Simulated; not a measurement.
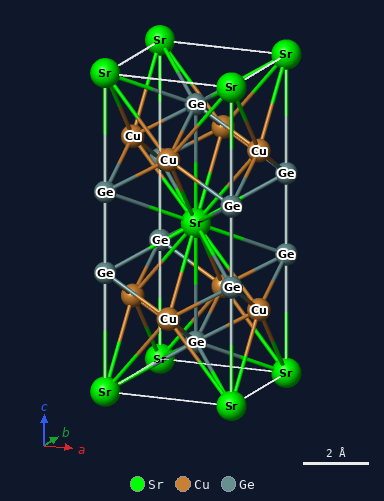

The figure gives a ball-and-stick picture of the atoms, viewed slightly off an axis. Lines trace the edges of the conventional unit cell.

SrCu2Ge2, ThCr₂Si₂ type, space group I4/mmm (No. 139), a = 4.293 Å, b = 4.293 Å, c = 10.287 Å, α = 90.00°, β = 90.00°, γ = 90.00°. The structure was taken from a structure listed in the Materials Project. Earlier steps of the study may have refined or changed the cell and positions. The program was used for an electronic-structure calculation on it.

This one geometry was computed with an electronic-structure code (DFT, plane waves, PAW) at three levels of theory: r2SCAN, LDA and PBE.

Which level gives the highest pressure at this volume, and what does that say about its equilibrium volume?

Highest: PBE (0.0 GPa), which points to the largest equilibrium volume. Lowest, with the smallest volume: LDA (-6.8 GPa). Levels within 0.5 GPa of each other can't be told apart.

How does the band gap change with the level of theory?

All levels give a metal.

Collect the results in a table.

| level | cutoff (eV) | k-mesh of the run's cell | gap (eV) | pressure (GPa) |
| --- | --- | --- | --- | --- |
| r2SCAN | 500 | 12×12×12 | metal | -2.2 |
| LDA | 420 | 12×12×12 | metal | -6.8 |
| PBE | 420 | 12×12×12 | metal | 0.0 |

Gaps are taken on the k-mesh, the band path or extra points of each run.

Wall time of the runs with 5 atoms in the input: LDA single point, 4 min; PBE single point, 4 min; r2SCAN single point, 6.5 min. They ran on one thread of AMD EPYC 7R43 (Zen 3). Launch command: `dft run input.yaml --threads 1 --pin off --max-ram 2560MiB --backend cpu --events-out ev --progress --plain --runs-dir out`. This isn't a like-for-like benchmark. The hosts were shared, and the program was a development build.
